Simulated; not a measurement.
System: P, space group Cmce (No. 64).

The given structure:
```yaml
crystal:
  lattice:
    - [-3.31741, 0.00000, 0.00000]
    - [0.00000, 0.00000, -4.19717]
    - [0.00000, -10.29071, 0.00000]
  atoms:
    - { symbol: P, position: [0.00000, 0.07287, 0.85528] }
    - { symbol: P, position: [0.50000, 0.07287, 0.35528] }
    - { symbol: P, position: [0.00000, 0.42713, 0.35528] }
    - { symbol: P, position: [0.50000, 0.42713, 0.85528] }
    - { symbol: P, position: [0.00000, 0.92713, 0.64472] }
    - { symbol: P, position: [0.50000, 0.92713, 0.14472] }
    - { symbol: P, position: [0.00000, 0.57287, 0.14472] }
    - { symbol: P, position: [0.50000, 0.57287, 0.64472] }
```

How it was computed, with an electronic-structure code: rigid slide of a crystal across a plane by tilting cell vector c, one fault a cell, unrelaxed, by plane-wave density functional theory with PAW datasets, free energies less that of the undisturbed cell; scalar-relativistic. Level: PBEsol, no spin polarisation.

wave cutoff 420 eV; k mesh 14×11×5; occupations Gaussian; smearing width 0.15 eV; k shift (0, 0, 0) (mesh steps); start relaxed; height of the cut 0 (fraction of cell vector c); slip vector (1, -1) (multiples of cell vectors a and b).

The points at slip 0.5833, 0.6667, 0.75, 0.8333 and 0.9167 follow from computed ones by symmetry.

Predict the fault energy against slip. The slip takes the values 0.0000, 0.0833, 0.1667, 0.2500, 0.3333, 0.4167, 0.5000, 0.5833, 0.6667, 0.7500, 0.8333, 0.9167.

The highest fault energy among the points, a lower bound to the barrier to rigid slip along this vector, is 108 mJ/m² at slip 0.333; a local minimum of 89.8 mJ/m² at slip 0.5 lies on this line, which needn't make it a metastable fault. The spacing at cut is 2.98 Å.

```
slip (fraction of the slip vector)  fault energy (mJ/m²)
                            0.0000                   0.0
                            0.0833                  22.1
                            0.1667                  69.9
                            0.2500                 104.7
                            0.3333                 107.9
                            0.4167                  96.4
                            0.5000                  89.8
                            0.5833                  96.4
                            0.6667                 107.9
                            0.7500                 104.7
                            0.8333                  69.9
                            0.9167                  22.1
```

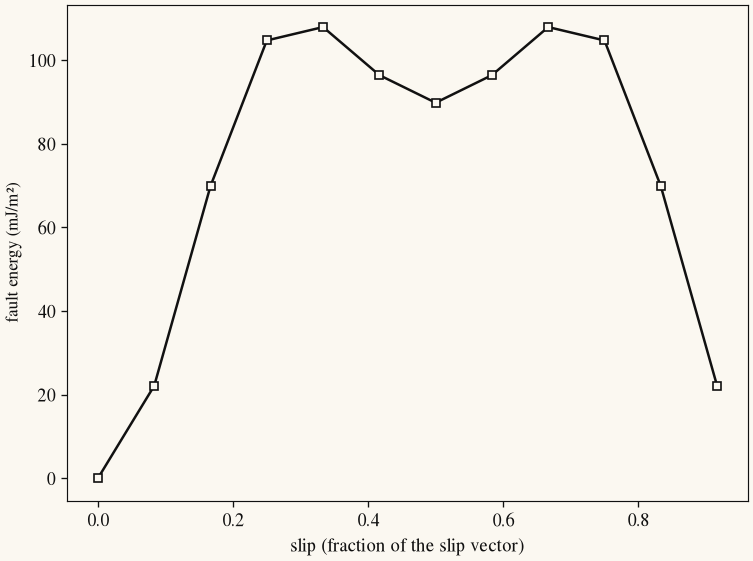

Time and hardware: 7 of the runs behind this (PBEsol single point; inputs of 8 atoms) took 45 to 81 s of wall time each (median 64 s), on 2 threads of Intel Xeon at 2.7 GHz. Launch command: `dft run input.yaml --threads 2 --pin off --max-ram 5120MiB --backend cpu --events-out ev --progress --plain --runs-dir out`. The hosts were shared, so the times are rough. The program was a development build.
